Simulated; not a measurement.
# Calculations on BP

Part 1: Relaxation

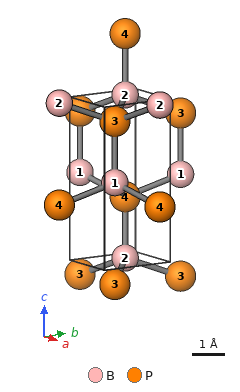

Solid BP (set up in P6_3mc), before the relaxation. A ball-and-stick model of the cell of the calculation, seen slightly off an axis.

Case: biaxial strain in the a-b plane of +2.0 %; c and atoms relaxed.

Computed with DFT PBE, scalar-relativistic, plane waves, PAW.

Input
```yaml
crystal:
  lattice:
    - [3.2637383929, 0.0, 0.0]
    - [-1.6318691964, 2.8264803595, 0.0]
    - [0.0, 0.0, 5.241948554]
  atoms:
    - { symbol: B, position: [0.6666666667, 0.3333333333, 0.4999414574] }
    - { symbol: B, position: [0.3333333333, 0.6666666667, -5.85426e-05] }
    - { symbol: P, position: [0.6666666667, 0.3333333333, 0.8750585426] }
    - { symbol: P, position: [0.3333333333, 0.6666666667, 0.3750585426] }
basis:
  ecutwfc: 420
kpoints:
  mp_grid: { grid: [12, 12, 6] }
hamiltonian:
  xc: pbe
scf:
  occupations: { method: gaussian, width: 0.02 }
output:
  forces: true
  stress: true
  eigenvalues: true
relax:
  adjacent_minimum: "off"
  f_tol: 0.008
  max_steps: 40
  cell: { stress_tol: 0.015, fix: [a, b, gamma] }
```

Launched with:
```bash
dft run input.yaml --threads 1 --pin off --max-ram 2560MiB --backend cpu --events-out ev --progress --plain --runs-dir out
```

**Predict the outcome.**

No atom moves by more than 0.005 Å relative to the cell. Cell: a = b unchanged at 3.264 Å, c 5.242 → 5.296 Å (+1.0 %). Volume +1.0 %. Some distances before and after: B1–P3 1.966 → 1.991 Å. The space group stays P6_3mc (No. 186). After 4 accepted moves (6 points after the start) the energy has fallen by 8.1 meV per cell of the calculation. The largest force component goes from 0.16 to under 0.0001 eV/Å. Pressure: −3.98 GPa at the start and −5.58 GPa at the end. At 2 points the geometry stayed and the basis and grid were re-selected for the new cell (energy shift of 0.4 meV per cell of the calculation at most each time).

History of the run:

| step | E − E(0), meV/atom | largest force component, eV/Å | pressure, GPa | volume, Å³/atom | note |
| --- | --- | --- | --- | --- | --- |
| 0 | 0.00 | 0.1554 | -3.98 | 12.089 |  |
| 1 | -1.49 | 0.1771 | -5.40 | 12.200 |  |
| 2 | -1.82 | 0.0866 | -5.52 | 12.208 |  |
| 3 | -1.93 | 0.0016 | -5.58 | 12.212 |  |
| 4 | -2.04 | 0.0016 | -5.57 | 12.212 | same geometry, new basis |
| 5 | -2.04 | 0.0000 | -5.58 | 12.213 |  |
| 6 | -2.04 | 0.0000 | -5.58 | 12.213 | same geometry, new basis |

The end point in the same view:

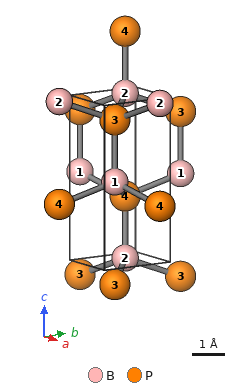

Part 2: Relaxation

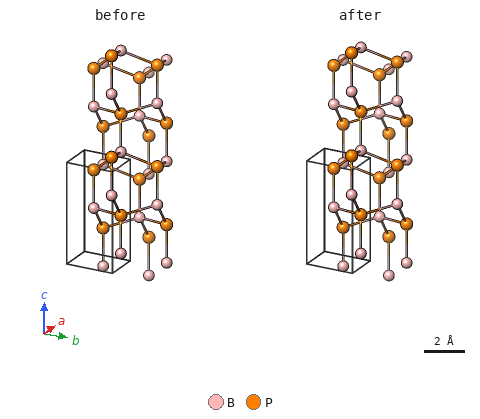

The structure of crystalline BP (set up in P6_3mc) before (left) and after (right) a relaxation, at one scale.

The picture is a ball-and-stick view of the cell of the calculation, repeated 2 × 2 × 2 with one cell outlined, seen from a free direction.

Method: DFT PBE, scalar-relativistic, plane waves, PAW; settings changed.

The input:
```yaml
crystal:
  lattice:
    - [3.2957358281, 0.0, 0.0]
    - [-1.647867914, 2.8541909513, 0.0]
    - [0.0, 0.0, 5.2101148583]
  atoms:
    - { symbol: B, position: [0.6666666667, 0.3333333333, 0.4995545268] }
    - { symbol: B, position: [0.3333333333, 0.6666666667, -0.0004454732] }
    - { symbol: P, position: [0.6666666667, 0.3333333333, 0.8754454732] }
    - { symbol: P, position: [0.3333333333, 0.6666666667, 0.3754454732] }
basis:
  ecutwfc: 420
  xc_grid: 3
kpoints:
  mp_grid: { grid: [12, 12, 6] }
hamiltonian:
  xc: pbe
scf:
  occupations: { method: gaussian, width: 0.02 }
  mixing: { algorithm: msr1, beta: 0.1, ndim: 2 }
output:
  forces: true
  eigenvalues: true
  stress: true
relax:
  adjacent_minimum: "off"
  f_tol: 0.008
  max_steps: 40
  cell: { stress_tol: 0.015, fix: [a, b, gamma] }
```

Command:
```bash
dft run input.yaml --threads 1 --pin off --max-ram 2560MiB --backend cpu --events-out ev --progress --plain --runs-dir out
```

Question: Summarise the run.

Answer: The energy falls by 4.5 meV per atom in 5 accepted moves (7 points after the start). Largest force component: 0.2 eV/Å at the start, under 0.0001 eV/Å at the end. Pressure: −5.62 GPa at the start and −8.01 GPa at the end. The SCF was repeated twice at an unchanged geometry on a basis and grid sized afresh for the cell, which shifted the energy by 0.2 meV per atom at most. No atom moves by more than 0.005 Å relative to the cell. The drawn cell changes as follows: a = b unchanged at 3.296 Å, c 5.210 → 5.292 Å (+1.6 %); the volume changes by +1.6 %. Among the contacts that change: B1–P3 1.958 → 1.993 Å. The space group stays P6_3mc (No. 186). The run took 51 s on 1 thread of Arm Neoverse V1, on a shared host, peak memory 0.36 GiB.

Part 3: A change

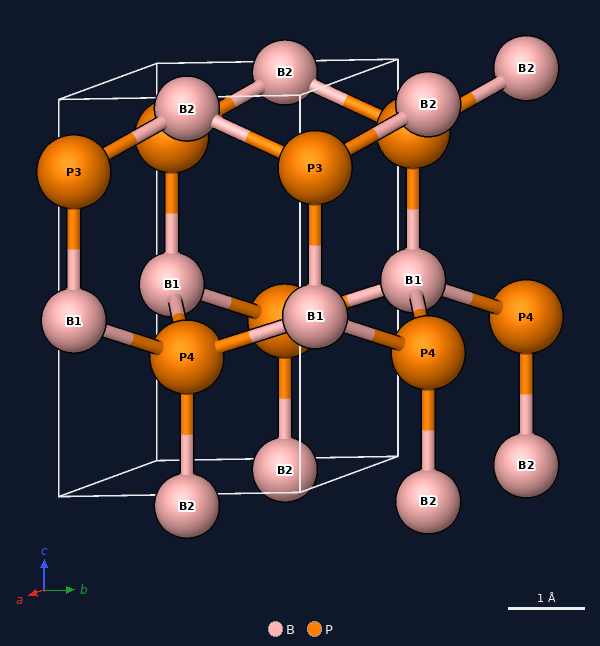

This is a crystal of BP (set up in P6_3mc). Style: ball-and-stick. Shown: the cell of the calculation, repeated 2 × 2 × 1 with one cell outlined, slightly off an axis.

Computed with an electronic-structure code, DFT PBE, scalar-relativistic, plane waves, PAW. (plane-wave cutoff 420 eV; k-point mesh 12 × 12 × 6; occupations gaussian; smearing width 0.02 eV; no spin polarisation)

Now this is done to it. Biaxial strain in the a–b plane, −2.0 %, is applied. The c axis and the atoms are relaxed.

**Predict the response.**

The drawn cell changes as follows: a = b 3.200 → 3.136 Å (−2.0 %), c 5.306 → 5.318 Å (+0.2 %); the volume changes by −3.7 %. The largest moves relative to the cell, 0.006 Å, are those of B1, B2, P3 and P4. P4 goes along −c. By element the largest moves are P 0.006 Å, B 0.006 Å. Near-neighbour distances before and after: B–P 1.964 → 1.934 Å, B–P 1.986 → 1.979 Å. The space group stays P6_3mc (No. 186). Energy change: +14.0 meV per atom. The pressure goes from 0.0 to 6.6 GPa. The principal stresses (compression positive) are 0.0 GPa along c and 9.9 GPa across it.

Drawn alike, the variant:

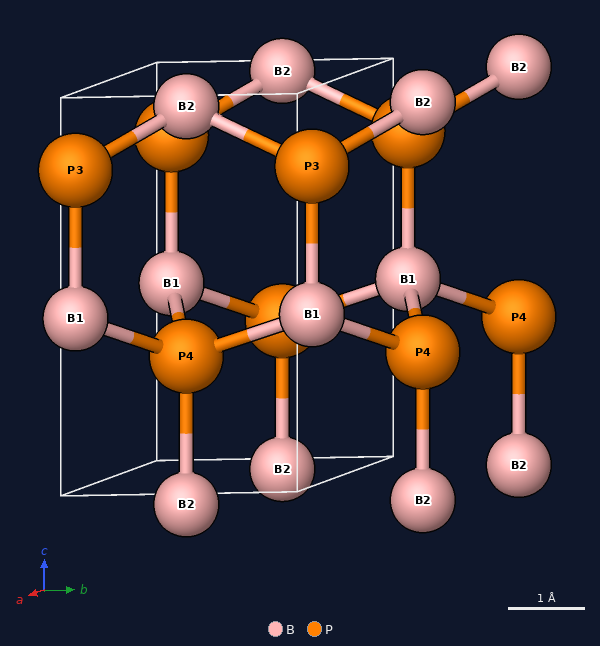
